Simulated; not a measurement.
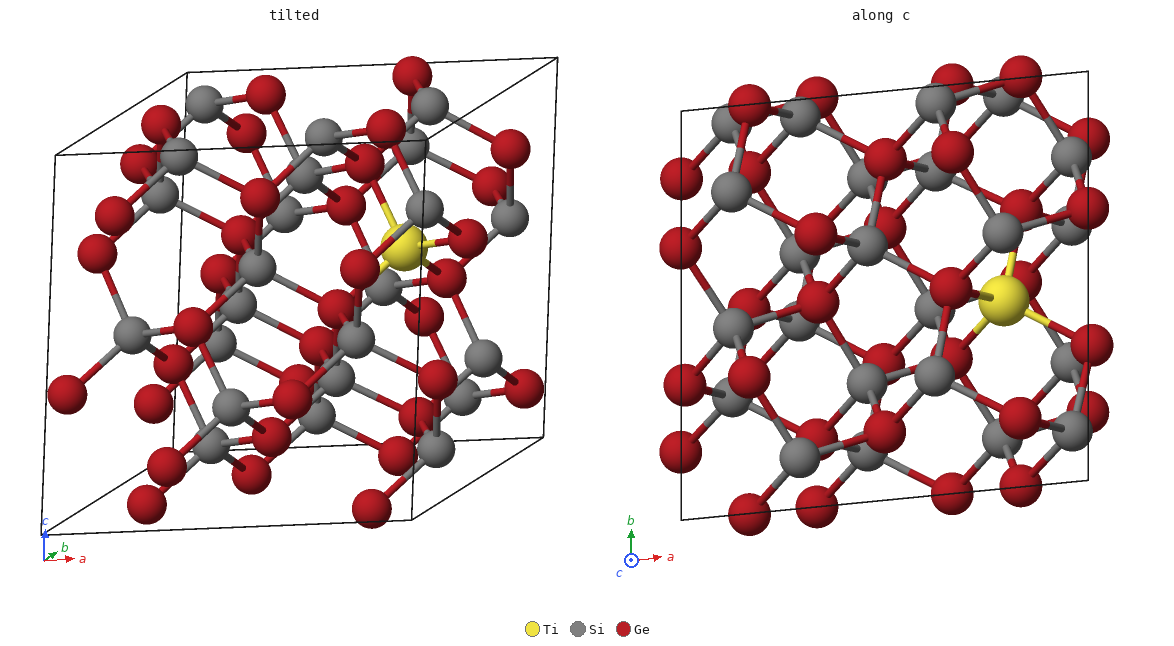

The image is a ball-and-stick drawing of a crystal, viewed slightly off an axis and along the c axis. Atoms at the boundary of the simulation cell (the box) are drawn once for each face, edge or corner they touch.

What is this?

The stoichiometry is TiSi$_{23}$Ge$_{24}$. It is rhombohedral (trigonal R), space group R3 (No. 146). The cell has 48 atoms, namely 1 Ti, 23 Si, 24 Ge. With all contacts inside bonding distance counted, the coordination numbers are Ti 4, Si 4 and Ge 4.

Origin of the cell: a structure listed in the Materials Project, repeated into a supercell with a point defect put in. The atoms were relaxed in a fixed cell with DFT PBE, scalar-relativistic, plane waves, PAW.
